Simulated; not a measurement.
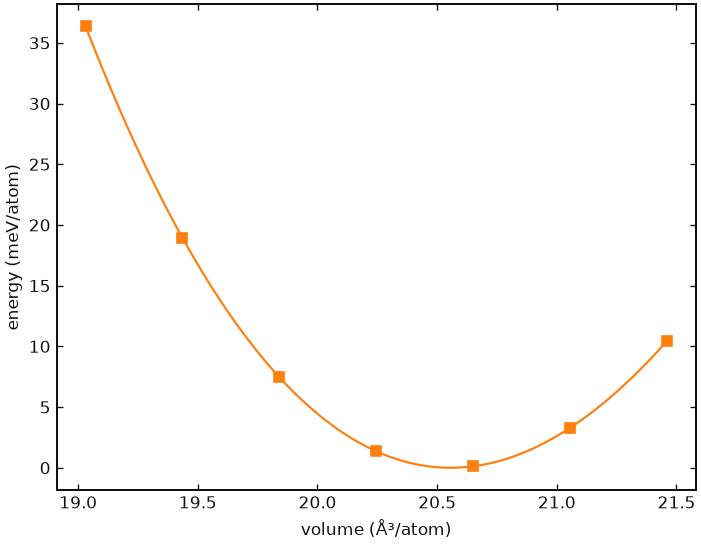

The plot gives the computed energy against volume for AlP, space group F-43m (No. 216).

Starting cell:
```yaml
crystal:
  lattice:
    - [0.00000, 2.72550, 2.72550]
    - [2.72550, 0.00000, 2.72550]
    - [2.72550, 2.72550, 0.00000]
  atoms:
    - { symbol: P, position: [0.75000, 0.75000, 0.75000] }
    - { symbol: Al, position: [0.00000, 0.00000, 0.00000] }
```

Method: plane-wave DFT, no spin polarisation; energies at scaled volumes of the given cell, shape and fractions fixed, counted from the fit's minimum, third-order Birch-Murnaghan fit. Level: r2SCAN.

k mesh 8×8×8; occupations Fermi–Dirac; smearing width 0.05 eV; potentials built-in PAW; wave cutoff 500 eV; density cutoff 2000 eV.

This calculation gives: equilibrium volume 20.56 Å³/atom and bulk modulus 90.5 GPa.

Now Al is replaced by B on all its sites, which gives BP in the same structure. The second calculation uses k mesh 10×10×10. How do these quantities change?

The equilibrium volume falls from 20.56 to 11.67 Å³/atom (−43 %) and the bulk modulus rises from 90.5 to 169.4 GPa (+87 %).

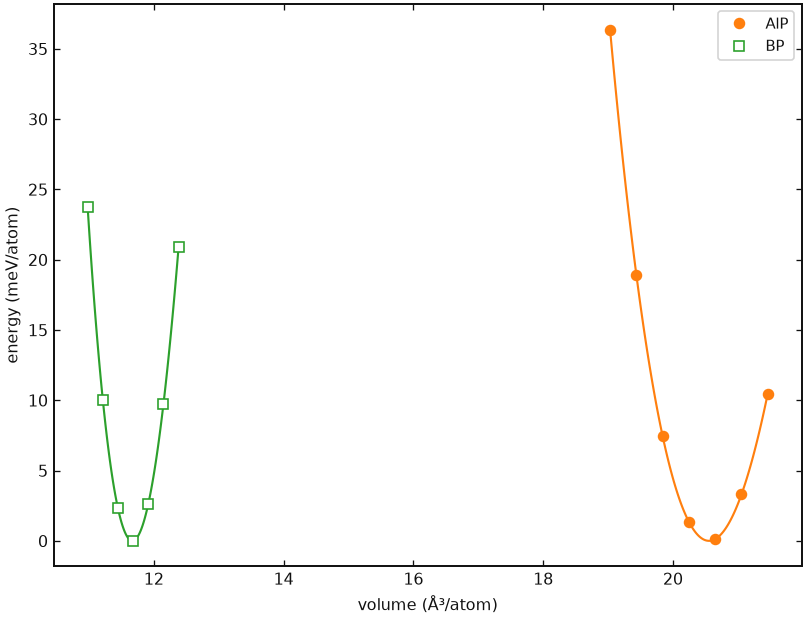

The two results together.

V0 and the bulk modulus come from third-order Birch–Murnaghan fits.

Run times: of two timed runs behind this (r2SCAN equation of state; inputs of 2 atoms), the shorter needed 12 s of wall time and the longer 16 s, on 1 to 2 threads of AMD EPYC 7R43 (Zen 3) or Intel Xeon at 2.3 GHz. The hosts were shared, so the times are rough. The program was a development build.
